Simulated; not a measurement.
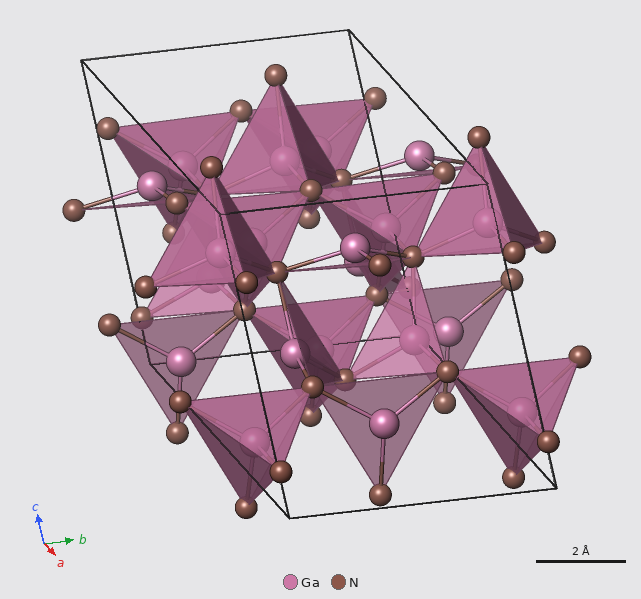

The figure gives a polyhedral picture of the atoms, viewed from a general direction. Lines trace the edges of the conventional unit cell. Some atoms of the next cells are drawn as well.

Cell parameters: a = 10.37 Å, b = 6.37 Å, c = 7.57 Å, α = 90.00°, β = 133.25°, γ = 90.00°.

The composition is Ga8N7.

Identify the Bravais lattice.

Answer. Base-centred monoclinic.

What are the neighbours of N?

Answer. Each N has four Ga in a distorted tetrahedral arrangement at about 1.9 to 2.0 Å.

Describe the bonded network.

Answer. The bonds build a three-dimensional framework.

Starting structure: a structure as deposited in the Crystallography Open Database. Later steps of the study changed the cell or its atoms. It went into a calculation with the program.

Timing: the PBEsol path search behind this (15 atoms in its input) needed 2.9 min (wall time) on 4 threads of Intel Xeon Platinum 8259CL (Skylake/Cascade Lake), with a peak memory of 1.3 GiB. The host was shared, and the program was a development build.
